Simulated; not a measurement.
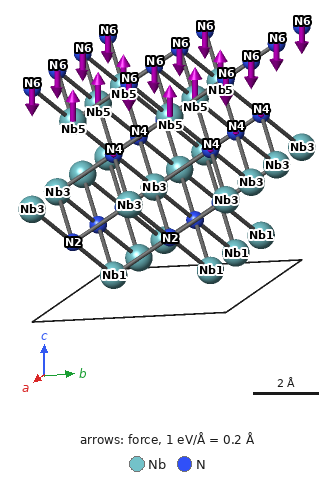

Starting geometry of a slab of composition NbN (cut from the Fm-3m phase) with the computed forces as purple arrows. Style: ball-and-stick. Shown: the 3 × 2 repeat of the cell, outlined in the plane, without the vacuum, slightly off an axis.

Case: clean slab, lower half held. The slab is the (1 1 1) face of NbN. 3 atoms are held fixed.

Level of theory: DFT PBEsol, scalar-relativistic, plane waves, PAW. (plane-wave cutoff 420 eV; k-point mesh 9 × 9 × 1; occupations gaussian; smearing width 0.1 eV; no spin polarisation; dipole correction; atoms relaxed in a fixed cell; force threshold 0.03 eV/Å; at most 70 steps)

> Is this structure relaxed? If not, where do the atoms go?

It isn't relaxed: the largest force vector, on Nb5, is 5.02 eV/Å. The atoms end up moving mostly along the starting forces (cosine between the two patterns 0.91). Over 4 geometry steps the energy falls by 0.910 eV per cell of the calculation. Largest force component left free by the constraints: 5 eV/Å at the start, 0.013 eV/Å at the end. The atom that moves furthest is N6 (0.25 Å along the normal (−c)). Largest moves by element: N 0.25 Å, Nb 0.11 Å. The cell stays as it was. Among the contacts that change: Nb5–N6 2.190 → 2.001 Å, Nb3–Nb5 3.097 → 3.190 Å, N4–Nb5 2.190 → 2.268 Å, Nb3–N4 2.190 → 2.180 Å. Bond angles that change, for instance: Nb5–N6–Nb5 90.0° → 101.4°, N6–Nb5–N6 90.0° → 101.4°, N4–Nb5–N6 180.0° → 168.7°. The run took 31 s on 1 thread of Arm Neoverse V2 (shared host), peak memory 0.4 GiB.
